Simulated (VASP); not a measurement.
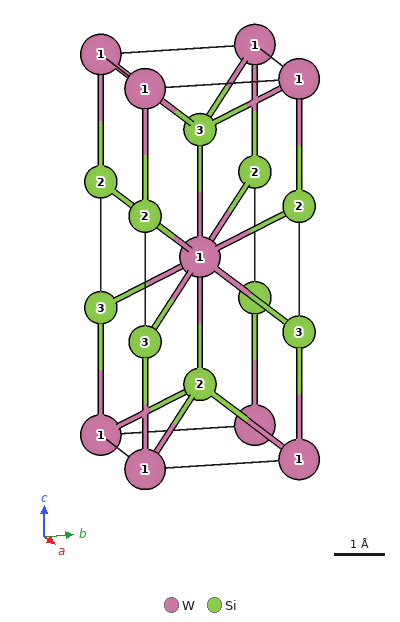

**Figure 1.** The structure as given in the input (ball-and-stick view of the cell 2 times as large as that of the calculation, set on its symmetry axes, seen slightly off an axis; atoms are numbered from 1 in the order of the input).

Optical-spectrum calculation, with input and output: WSi$_{2}$ (part 1 of 3)

WSi$_{2}$ (3 atoms in the cell), computed with Kohn-Sham DFT of a periodic cell, PBEsol, VASP PAW PBE potentials, recommended, no spin polarisation (VASP 6.6.1).

The structure derives from an entry of the Crystallography Open Database.

INCAR:
```
PREC = Accurate ; ENCUT = 520
EDIFF = 1E-6 ; ISMEAR = 0
SIGMA = 0.02 ; LREAL = False
LASPH = True ; NELM = 100
ALGO = Fast ; ISIF = 2
LWAVE = False ; LCHARG = False
GGA = PS ; LOPTICS = True
NBANDS = 43 ; NEDOS = 1000
CSHIFT = 0.05
```

KPOINTS:
```
Automatic mesh
0
Gamma
  12 12 12
```

POSCAR:
```
Si2W
1.0
   -1.6069000000      1.6069000000      3.9149500000
    1.6069000000     -1.6069000000      3.9149500000
    1.6069000000      1.6069000000     -3.9149500000
W Si
1 2
Direct
    0.0000000000      0.0000000000      0.0000000000
    0.6653000000      0.6653000000      0.0000000000
    0.3347000000      0.3347000000      0.0000000000
```

Launched with:
```bash
cat potpaw_PBE.64/W_sv/POTCAR potpaw_PBE.64/Si/POTCAR > POTCAR
mpirun -np 1 vasp_std > vasp.out
```

OSZICAR:
```
N       E                     dE             d eps       ncg     rms          rms(c)
DAV:   1     0.156107660981E+03    0.15611E+03   -0.81497E+03 14026   0.516E+02
DAV:   2    -0.185822920656E+02   -0.17469E+03   -0.16402E+03 15579   0.175E+02
DAV:   3    -0.274761104905E+02   -0.88938E+01   -0.87655E+01 16765   0.372E+01
DAV:   4    -0.275233960658E+02   -0.47286E-01   -0.47268E-01 16052   0.266E+00
DAV:   5    -0.275235620493E+02   -0.16598E-03   -0.16598E-03 16612   0.160E-01    0.260E+01
RMM:   6    -0.267643443389E+02    0.75922E+00   -0.26749E-01 18011   0.190E+00    0.943E+00
RMM:   7    -0.266640665681E+02    0.10028E+00   -0.25046E-02 17864   0.569E-01    0.440E+00
RMM:   8    -0.266391010344E+02    0.24966E-01   -0.12482E-02 17441   0.396E-01    0.268E-01
RMM:   9    -0.266383524957E+02    0.74854E-03   -0.12005E-03 19371   0.139E-01    0.166E-01
RMM:  10    -0.266383368128E+02    0.15683E-04   -0.13810E-04 19514   0.510E-02    0.350E-02
RMM:  11    -0.266383209990E+02    0.15814E-04   -0.20611E-05 19751   0.202E-02    0.185E-02
RMM:  12    -0.266383200167E+02    0.98227E-06   -0.41562E-06 20048   0.941E-03
   1 F= -.26638320E+02 E0= -.26638293E+02  d E =-.548873E-04
 imaginary and real dielectric function
```

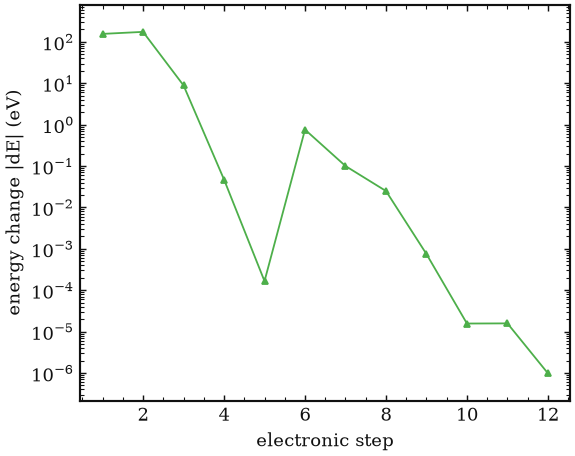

**Figure 2.** Convergence of the self-consistent field: energy change |dE| against the electronic step. It takes 12 electronic steps. The density is held fixed in the first few steps, and dE rises again when its update begins.

Parts of OUTCAR:
```
PREC = Accurate
   ENCUT = 520
   EDIFF = 1E-6
   ISMEAR = 0
   LREAL = False
   LASPH = True
   NELM = 100
   ISIF = 2
   GGA = PS

 ion  position               nearest neighbor table
   1  0.000  0.000  0.000-   2 2.62   2 2.62   2 2.62   3 2.62   2 2.62   3 2.62   3 2.62   3 2.62
                             2 2.62   3 2.62
   2  0.665  0.665  0.000-   3 2.59   1 2.62   1 2.62   1 2.62   1 2.62   1 2.62   3 2.63   3 2.63
                             3 2.63   3 2.63
   3  0.335  0.335  0.000-   2 2.59   1 2.62   1 2.62   1 2.62   1 2.62   1 2.62   2 2.63   2 2.63
                             2 2.63   2 2.63

  LATTYP: Found a body centered tetragonal cell.
 ALAT       =     3.2138000000
 C/A-ratio  =     2.4363370465

  Lattice vectors:

 A1 = (  -1.6069000000,   1.6069000000,   3.9149500000)
 A2 = (   1.6069000000,  -1.6069000000,   3.9149500000)
 A3 = (   1.6069000000,   1.6069000000,  -3.9149500000)

Analysis of symmetry for initial positions (statically):
=====================================================================
 Subroutine PRICEL returns:
 Original cell was already a primitive cell.

 Routine SETGRP: Setting up the symmetry group for a
 body centered tetragonal supercell.

 Subroutine GETGRP returns: Found 16 space group operations
 (whereof 16 operations were pure point group operations)
 out of a pool of 16 trial point group operations.

The static configuration has the point symmetry D_4h.

Analysis of symmetry for dynamics (positions and initial velocities):
=====================================================================
 Subroutine PRICEL returns:
 Original cell was already a primitive cell.

 Routine SETGRP: Setting up the symmetry group for a
 body centered tetragonal supercell.

 Subroutine GETGRP returns: Found 16 space group operations
 (whereof 16 operations were pure point group operations)
 out of a pool of 16 trial point group operations.

The dynamic configuration has the point symmetry D_4h.

 Subroutine INISYM returns: Found 16 space group operations
 (whereof 16 operations are pure point group operations),
 and found     1 'primitive' translations

----------------------------------------------------------------------------------------

                                     Primitive cell

  volume of cell :      40.4356

  direct lattice vectors                    reciprocal lattice vectors
    -1.606900000  1.606900000  3.914950000     0.000000000  0.311158131  0.127715552
     1.606900000 -1.606900000  3.914950000     0.311158131  0.000000000  0.127715552
     1.606900000  1.606900000 -3.914950000     0.311158131  0.311158131  0.000000000

  length of vectors
     4.526708376  4.526708376  4.526708376     0.336348992  0.336348992  0.440044048

  position of ions in fractional coordinates (direct lattice)
     0.000000000  0.000000000  0.000000000
     0.665300000  0.665300000  0.000000000
     0.334700000  0.334700000  0.000000000

  ion indices of the primitive-cell ions
   primitive index   ion index
                 1           1
                 2           2
                 3           3

----------------------------------------------------------------------------------------

 KPOINTS: Automatic mesh

Automatic generation of k-mesh.
 Grid dimensions read from file:
 generate k-points for:   12   12   12

 Generating k-lattice:

  Cartesian coordinates                     Fractional coordinates (reciprocal lattice)
     0.000000000  0.025929844  0.010642963     0.083333333  0.000000000  0.000000000
     0.025929844  0.000000000  0.010642963     0.000000000  0.083333333  0.000000000
     0.025929844  0.025929844  0.000000000     0.000000000  0.000000000  0.083333333

  Length of vectors
     0.028029083  0.028029083  0.036670337

  Shift w.r.t. Gamma in fractional coordinates (k-lattice)
     0.000000000  0.000000000  0.000000000

 Subroutine IBZKPT returns following result:
 ===========================================

 Found    163 irreducible k-points:

 Following reciprocal coordinates:
            Coordinates               Weight
  0.000000  0.000000  0.000000      1.000000
  0.083333  0.000000  0.000000      8.000000
  0.166667 -0.000000  0.000000      8.000000
  0.250000  0.000000  0.000000      8.000000
  0.333333  0.000000  0.000000      8.000000
  0.416667  0.000000  0.000000      8.000000
  0.500000  0.000000  0.000000      4.000000
  0.083333  0.083333  0.000000      8.000000
  0.166667  0.083333  0.000000     16.000000
  0.250000  0.083333  0.000000     16.000000
  0.333333  0.083333  0.000000     16.000000
  0.416667  0.083333  0.000000     16.000000
  0.500000  0.083333  0.000000     16.000000
 -0.416667  0.083333  0.000000     16.000000
 -0.333333  0.083333  0.000000     16.000000
 -0.250000  0.083333  0.000000     16.000000
 -0.166667  0.083333 -0.000000     16.000000
 -0.083333  0.083333  0.000000      4.000000
  0.166667  0.166667  0.000000      8.000000
  0.250000  0.166667  0.000000     16.000000
  0.333333  0.166667  0.000000     16.000000
  0.416667  0.166667  0.000000     16.000000
  0.500000  0.166667 -0.000000     16.000000
 -0.416667  0.166667  0.000000     16.000000
 [... further k-points ...]
   k-points           NKPTS =    163   k-points in BZ     NKDIM =    163   number of bands    NBANDS=     43
   number of dos      NEDOS =   1000   number of ions     NIONS =      3
   total plane-waves  NPLWV =  46656
   dimension x,y,z NGX =    36 NGY =   36 NGZ =   36
   dimension x,y,z NGXF=    72 NGYF=   72 NGZF=   72
   ions per type =               1   2
   NGX,Y,Z   is equivalent  to a cutoff of  13.22, 13.22, 13.22 a.u.
   NGXF,Y,Z  is equivalent  to a cutoff of  26.44, 26.44, 26.44 a.u.
 SYSTEM =  unknown system
   PREC   = accura    normal or accurate (medium, high low for compatibility)
   ISTART =      0    job   : 0-new  1-cont  2-samecut
   ICHARG =      2    charge: 1-file 2-atom 10-const
   ISPIN  =      1    spin polarized calculation?
   LNONCOLLINEAR =      F non collinear calculations
   LSORBIT =      F    spin-orbit coupling
   LASPH  =      T    aspherical Exc in radial PAW
   ENCUT  =  520.0 eV  38.22 Ry    6.18 a.u.   8.42  8.42  8.42*2*pi/ulx,y,z
   NELM   =    100;   NELMIN=  2; NELMDL= -5     # of ELM steps
   EDIFF  = 0.1E-05   stopping-criterion for ELM
   LREAL  =      F    real-space projection
   EDIFFG = 0.1E-04   stopping-criterion for IOM
   NSW    =      0    number of steps for IOM
   IBRION =     -1    ionic relax: 0-MD 1-quasi-New 2-CG
   NFREE  =      0    steps in history (QN), initial steepest desc. (CG)
   ISIF   =      2    stress and relaxation
   ISYM   =      2    0-nonsym 1-usesym 2-fastsym
   POTIM  = 0.5000    time-step for ionic-motion
   TEBEG  =    0.0;   TEEND  =   0.0 temperature during run
   PSTRESS=    0.0 pullay stress
   NELECT =      22.0000    total number of electrons
   NUPDOWN=      -1.0000    fix difference up-down
   EMIN   =  10.00;   EMAX   =-10.00  energy-range for DOS
   EFERMI =   0.00;   METHOD = LEGACY
   ISMEAR =     0;   SIGMA  =   0.02  broadening in eV -4-tet -1-fermi 0-gaus
   EFERMI_NEDOS =   21; number of points for ismear=-14 and -15
   IALGO  =     68    algorithm
   IMIX   =      4    mixing-type and parameters
     AMIX     =   0.40;   BMIX     =  1.00
     AMIX_MAG =   1.60;   BMIX_MAG =  1.00
  volume/ion in A,a.u.               =      13.48        90.96
  Fermi-wavevector in a.u.,A,eV,Ry     =   1.336476  2.525573 24.302284  1.786167
  Thomas-Fermi vector in A             =   2.465099
   LORBIT       =      0    0 simple, 1 ext, 2 COOP (PROOUT), +10 PAW based schemes
   GGA     = PS    functional components
   LHFCALC =     F    Hartree Fock is set to
   AEXX    =    0.0000 exact exchange contribution
   IVDW    =     0    specifies the selected vdW correction
   LEPSILON=     F    determine dielectric tensor
   LRPA    =     F    only Hartree local field effects (RPA)
 non-spin polarized calculation
 RMM-DIIS sequential band-by-band and
 Gauss-broadening in eV      SIGMA  =   0.02
  energy-cutoff  :      520.00
  volume of cell :       40.44
 maximum number of plane-waves:      1118
 NGX is ok and might be reduce to    36
   NGX = 17   NGY = 17   NGZ = 17

 number of electron      21.9999999 magnetization

 Free energy of the ion-electron system (eV)
  ---------------------------------------------------
  ext. energy  EPLUGINS =         0.00000000
  ---------------------------------------------------
  free energy    TOTEN  =       -26.63832002 eV

  energy without entropy =      -26.63826513  energy(sigma->0) =      -26.63829257

 E-fermi :  11.8984     XC(G=0): -12.6063     alpha+bet :-19.0069

 val. band max:       11.8905752599   @ k =  -0.4167  -0.4167   0.3333
 cond. band min:      11.9180378469   @ k =  -0.4167  -0.4167   0.4167
 fundamental gap:      0.0274625870
 Fermi energy:        11.8983545014

 k-point     1 :       0.0000    0.0000    0.0000
  band No.  band energies     occupation
      1     -61.9522      2.00000
      2     -26.2128      2.00000
      3     -26.1963      2.00000
      4     -26.1963      2.00000
      5      -2.2097      2.00000
      6       4.9966      2.00000
      7       8.1427      2.00000
      8       8.4992      2.00000
      9       9.0189      2.00000
     10       9.0190      2.00000
     11      12.4599      0.00000
     12      14.6256      0.00000
     13      14.7690      0.00000
     14      14.9425      0.00000
     15      14.9425      0.00000
     16      16.4686      0.00000
     17      17.5628      0.00000
     18      17.5628      0.00000
     19      20.4861      0.00000
     20      25.6154      0.00000
     21      26.2156      0.00000
     22      26.4583      0.00000
     23      26.4583      0.00000

 k-point     2 :       0.0833    0.0000    0.0000
  band No.  band energies     occupation
      1     -61.9517      2.00000
      2     -26.2118      2.00000
      3     -26.2111      2.00000
      4     -26.1949      2.00000
      5      -2.0768      2.00000
      6       5.0077      2.00000
      7       7.7344      2.00000
      8       8.5014      2.00000
      9       9.1077      2.00000
     10       9.1866      2.00000
     11      11.9581      0.00002
     12      14.2356      0.00000
     13      14.5165      0.00000
     14      15.1613      0.00000
     15      15.5181      0.00000
     16      16.6227      0.00000
     17      17.5793      0.00000
     18      18.0346      0.00000
     19      21.1024      0.00000
     20      23.9618      0.00000
     21      25.1382      0.00000
     22      26.3069      0.00000
     23      27.1793      0.00000

 k-point     3 :       0.1667   -0.0000    0.0000
  band No.  band energies     occupation
      1     -61.9503      2.00000
      2     -26.2517      2.00000
      3     -26.2086      2.00000
      4     -26.1912      2.00000
      5      -1.6847      2.00000
      6       4.9863      2.00000
      7       7.0079      2.00000
      8       8.4061      2.00000
      9       9.3579      2.00000
     10       9.3682      2.00000
     11      11.1144      2.00000
     12      13.4283      0.00000
     13      14.1127      0.00000
     14      16.0055      0.00000
     15      16.2835      0.00000
     16      16.8463      0.00000
     17      17.8971      0.00000
     18      19.0977      0.00000
     19      22.1759      0.00000
     20      22.2526      0.00000
     21      23.7410      0.00000
     22      25.4641      0.00000
     23      26.2180      0.00000

 k-point     4 :       0.2500    0.0000    0.0000
  band No.  band energies     occupation
      1     -61.9484      2.00000
      2     -26.3066      2.00000
      3     -26.2045      2.00000
      4     -26.1862      2.00000
      5      -1.0529      2.00000
      6       4.7245      2.00000
      7       6.4478      2.00000
      8       8.0183      2.00000
      9       9.4223      2.00000
     10       9.6453      2.00000
     11      10.4859      2.00000
     12      13.1134      0.00000
     13      14.0556      0.00000
     14      16.2388      0.00000
     15      16.4485      0.00000
     16      17.2961      0.00000
     17      18.8350      0.00000
     18      20.4840      0.00000
     19      20.8655      0.00000
     20      22.2507      0.00000
     21      22.6161      0.00000
     22      24.7508      0.00000
     23      25.4383      0.00000

 k-point     5 :       0.3333    0.0000    0.0000
  band No.  band energies     occupation
      1     -61.9465      2.00000
      2     -26.3610      2.00000
      3     -26.2003      2.00000
      4     -26.1812      2.00000
      5      -0.2126      2.00000
      6       4.0226      2.00000
      7       6.2501      2.00000
      8       7.4499      2.00000
      9       9.3302      2.00000
     10       9.4743      2.00000
     11      10.6325      2.00000
     12      13.4580      0.00000
     13      14.4533      0.00000
     14      15.6875      0.00000
     15      16.4706      0.00000
     16      17.5081      0.00000
     17      19.0680      0.00000
     18      20.6235      0.00000
     19      20.8679      0.00000
     20      21.6098      0.00000
     21      23.1170      0.00000
     22      24.1121      0.00000
     23      25.1854      0.00000

 [... the levels of 18 k-points are left out ...]

 k-point    24 :      -0.4167    0.1667    0.0000
  band No.  band energies     occupation
      1     -61.9432      2.00000
      2     -26.3928      2.00000
      3     -26.2302      2.00000
      4     -26.1907      2.00000
      5       0.8774      2.00000
      6       3.5575      2.00000
      7       6.0996      2.00000
      8       7.2878      2.00000
      9       8.9716      2.00000
     10       9.4804      2.00000
     11       9.6759      2.00000
     12      13.9462      0.00000
     13      14.5169      0.00000
     14      15.2315      0.00000
     15      16.5979      0.00000
     16      16.6365      0.00000
     17      18.9402      0.00000
     18      20.2260      0.00000
     19      21.3138      0.00000
     20      22.2411      0.00000
     21      24.7870      0.00000
     22      25.5630      0.00000
     23      26.1252      0.00000

 [... further k-points ...]

 [bands above 23 left out]

------------------------ aborting loop because EDIFF is reached ----------------------------------------

  FORCE on cell =-STRESS in cart. coord.  units (eV):
  Direction    XX          YY          ZZ          XY          YZ          ZX
  --------------------------------------------------------------------------------------
  -------------------------------------------------------------------------------------
  Total       -0.4471788     -0.4471788     -0.2968585      0.0000000      0.0000000      0.0000000
  in kB      -17.7185384    -17.7185384    -11.7624066      0.0000000      0.0000000      0.0000000
  external PRESSURE =     -15.7331611 kB  Pullay stress =       0.0000000 kB

 VOLUME and BASIS-vectors are now :
 -----------------------------------------------------------------------------
  energy-cutoff  :      520.00
  volume of cell :       40.44
      direct lattice vectors                 reciprocal lattice vectors
    -1.606900000  1.606900000  3.914950000     0.000000000  0.311158131  0.127715552
     1.606900000 -1.606900000  3.914950000     0.311158131  0.000000000  0.127715552
     1.606900000  1.606900000 -3.914950000     0.311158131  0.311158131  0.000000000
```
